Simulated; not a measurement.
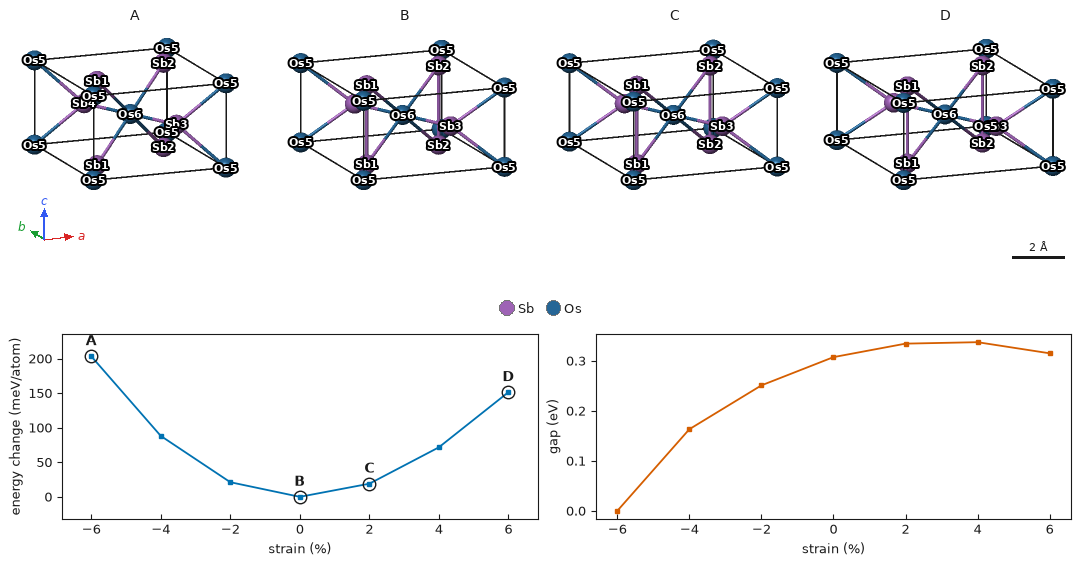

Members of a series of calculations on a crystal of Sb2Os (set up in Pnnm), marked on the first curve. The picture is a ball-and-stick view of the cell of the calculation, seen slightly off an axis.

Computed with DFT LDA, scalar-relativistic, plane waves, PAW. (plane-wave cutoff 420 eV; k-point mesh 6 × 6 × 12; occupations gaussian; smearing width 0.02 eV; no spin polarisation)

Q: Which kind of strain is it, and how does the structure respond?

A: Biaxial strain in the a–b plane, c and atoms relaxed. A (strain −6.0 %): energy change 203 meV/atom, volume 19.64 Å³ per atom, gap 0.00 eV. B (strain 0.0 %): energy change 0.0 meV/atom, volume 20.90 Å³ per atom, gap 0.31 eV. C (strain 2.0 %): energy change 19.0 meV/atom, volume 21.52 Å³ per atom, gap 0.33 eV. D (strain 6.0 %): energy change 151 meV/atom, volume 22.87 Å³ per atom, gap 0.32 eV. The rest compares A with D. Cell: a 5.563 → 6.273 Å (+12.8 %), b 6.250 → 7.048 Å (+12.8 %), c 3.389 → 3.104 Å (−8.4 %). Volume +16.5 %. Near-neighbour distances before and after: Sb–Sb 2.704 → 3.074 Å, Sb–Sb 3.389 → 3.104 Å, Os–Sb 2.491 → 2.764 Å.

Wall-clock times with 6 atoms in the input, where recorded: LDA single point, 46 s on one thread of Arm Neoverse V1; LDA cell relaxation (6 runs), 2.2 to 3.4 min each on one thread of Intel Xeon Platinum 8488C (Sapphire Rapids). This isn't a like-for-like benchmark. The hosts were shared, so the times are rough. The program was a development build.
